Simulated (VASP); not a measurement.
# KMgF3: 7 runs along one coordinate

System: KMgF3 (Pm-3m, 5 atoms in the cell).
Method: Kohn-Sham DFT of a periodic cell, PBE, VASP PAW PBE potentials, recommended, no spin polarisation (VASP 6.6.1).

The 7 runs differ only in the geometry, by an even scaling of the cell at fixed fractional positions. The structure derives from an entry of the Crystallography Open Database.

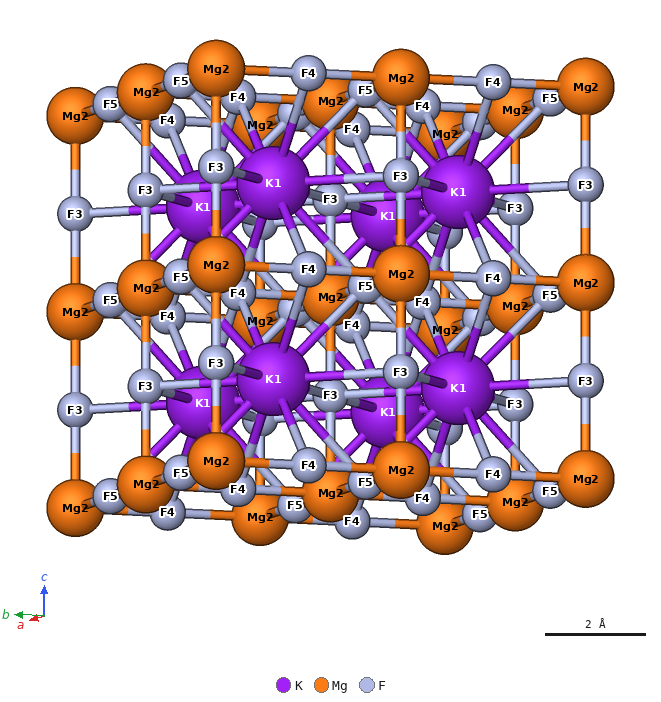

Figure 1. The structure of run 4 (ball-and-stick view of the cell of the calculation, repeated 2 × 2 × 2, seen at an oblique angle; atoms are numbered from 1 in the order of the input).

**INCAR of run 4**
```
SYSTEM = KMgF3
ALGO = Normal ; EDIFF = 1E-7
ENCUT = 520 ; GGA = PE
ISIF = 2 ; ISMEAR = -1
LASPH = .True. ; LCHARG = .False.
LREAL = .False. ; LWAVE = .False.
NBANDS = 24 ; NELM = 60
PREC = Accurate ; SIGMA = 0.05
```

**KPOINTS of run 4**
```
k-points
0
Gamma
  7 7 7
  0 0 0
```

**POSCAR of run 4**
```
KMgF3
1.0
    3.9859000000      0.0000000000      0.0000000000
    0.0000000000      3.9859000000      0.0000000000
    0.0000000000      0.0000000000      3.9859000000
K Mg F
1 1 3
Direct
    0.5000000000      0.5000000000      0.5000000000
    0.0000000000      0.0000000000      0.0000000000
    0.0000000000      0.0000000000      0.5000000000
    0.0000000000      0.5000000000      0.0000000000
    0.5000000000      0.0000000000      0.0000000000
```

Command:
```bash
cat potpaw_PBE.64/K_sv/POTCAR potpaw_PBE.64/Mg/POTCAR potpaw_PBE.64/F/POTCAR > POTCAR
mpirun -np 1 vasp_std > vasp.out
```

Lattice vectors (Å) and fractional positions of run 4:
```
   3.985900    0.000000    0.000000
   0.000000    3.985900    0.000000
   0.000000    0.000000    3.985900
K   0.500000  0.500000  0.500000
Mg  0.000000  0.000000  0.000000
F   0.000000  0.000000  0.500000
F   0.000000  0.500000  0.000000
F   0.500000  0.000000  0.000000
```

Run 2 has the same physical settings and fractional positions; its lattice vectors (Å) are:
```
   3.932030    0.000000    0.000000
   0.000000    3.932030    0.000000
   0.000000    0.000000    3.932030
```

**Results, with one run withheld**

| run | volume per atom (Å³) | free energy per atom, from the lowest run given (meV) | pressure (GPa) | gap on the mesh (eV) |
| --- | --- | --- | --- | --- |
| 1 | 11.905 | 37.47 | 9.20 | 7.83 |
| 2 | 12.159 | ? | ? | ? |
| 3 | 12.412 | 14.02 | 5.11 | 7.49 |
| 4 | 12.665 | 6.83 | 3.37 | 7.34 |
| 5 | 12.918 | 2.27 | 1.81 | 7.19 |
| 6 | 13.172 | 0.06 | 0.39 | 7.04 |
| 7 | 13.425 | 0.00 | −0.88 | 6.91 |

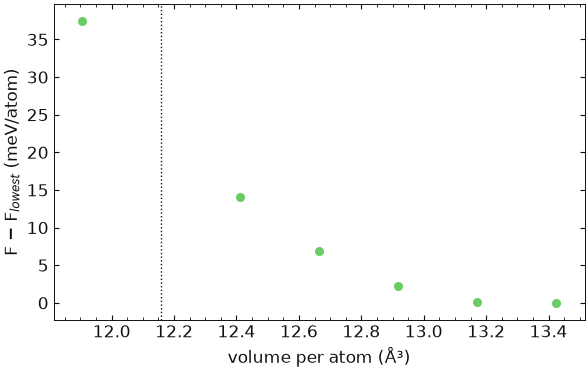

Figure 2. Free energy per atom of the runs given; the dotted line marks run 2.

Estimate the energy of run 2 from the others.

A cubic polynomial in V^(−2/3) (the Birch–Murnaghan form), fitted to the 6 runs given, misses them by under 0.01 meV per atom. With x = V^(−2/3) − 0.18339 Å⁻², it reads F = 5.3568 + 2114 x + 2.0118e+05 x² + 1.8412e+05 x³ (meV per atom). At run 2 it gives 24.10 meV per atom, and the run itself gives 24.11. The slope of the fit gives a pressure −dF/dV of 7.37 GPa there, and the run prints 7.05 GPa. The two needn't agree exactly: the fit is approximate, and the printed stress carries an error of its own. The fit has its minimum at 13.305 Å³ per atom, where V d²F/dV² gives 67.3 GPa: the bulk modulus at this level, since symmetry fixes the shape and the positions. The gap on the mesh goes, without turning, from 7.83 eV in run 1 to 6.91 eV in run 7; run 2 has 7.66 eV. These are gaps of this functional on this mesh, which can miss the band edges; they aren't the measured gap.

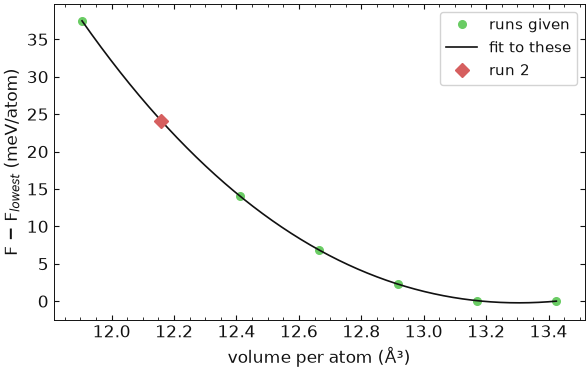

Figure 3. The fit and the withheld run.

**OSZICAR and lines of OUTCAR (run 2)**
```
N       E                     dE             d eps       ncg     rms          rms(c)
DAV:   1     0.220329644403E+03    0.22033E+03   -0.17751E+04   992   0.129E+03
DAV:   2    -0.151732524716E+02   -0.23550E+03   -0.22647E+03  1224   0.345E+02
DAV:   3    -0.261110354399E+02   -0.10938E+02   -0.10879E+02  1392   0.682E+01
DAV:   4    -0.265365385081E+02   -0.42550E+00   -0.42543E+00  1272   0.825E+00
DAV:   5    -0.265388829732E+02   -0.23445E-02   -0.23444E-02  1304   0.655E-01    0.909E+00
DAV:   6    -0.243199966287E+02    0.22189E+01   -0.70246E+00  1160   0.195E+01    0.422E+00
DAV:   7    -0.243277723743E+02   -0.77757E-02   -0.37496E-01  1128   0.317E+00    0.251E+00
DAV:   8    -0.243294391129E+02   -0.16667E-02   -0.80640E-02  1184   0.248E+00    0.373E-01
DAV:   9    -0.243279613699E+02    0.14777E-02   -0.21726E-02  1232   0.102E+00    0.159E-01
DAV:  10    -0.243281718633E+02   -0.21049E-03   -0.12337E-03  1120   0.243E-01    0.931E-02
DAV:  11    -0.243281953050E+02   -0.23442E-04   -0.34269E-05  1184   0.514E-02    0.513E-02
DAV:  12    -0.243281618271E+02    0.33478E-04   -0.12998E-04  1168   0.774E-02    0.312E-03
DAV:  13    -0.243281623470E+02   -0.51981E-06   -0.27781E-06  1168   0.116E-02    0.160E-03
DAV:  14    -0.243281623073E+02    0.39690E-07   -0.15298E-07  1008   0.276E-03
   1 F= -.24328162E+02 E0= -.24328162E+02  d E =-.304948E-10
[... from OUTCAR:]
  free energy    TOTEN  =       -24.32816231 eV
  energy without entropy =      -24.32816231  energy(sigma->0) =      -24.32816231
 E-fermi :  -0.2569     XC(G=0):  -9.8888     alpha+bet :-10.1331
  free  energy   TOTEN  =       -24.3281623073 eV
  energy  without entropy=      -24.3281623072  energy(sigma->0) =      -24.32816231
```

Wall times with 5 atoms in the input: PBE single point, 15 s; PBE equation of state (5 runs), 15 to 16 s each. They ran on one MPI rank of AMD EPYC 9R45 (Zen 5). Each time covers all that its run computed. The hosts were shared with other jobs.
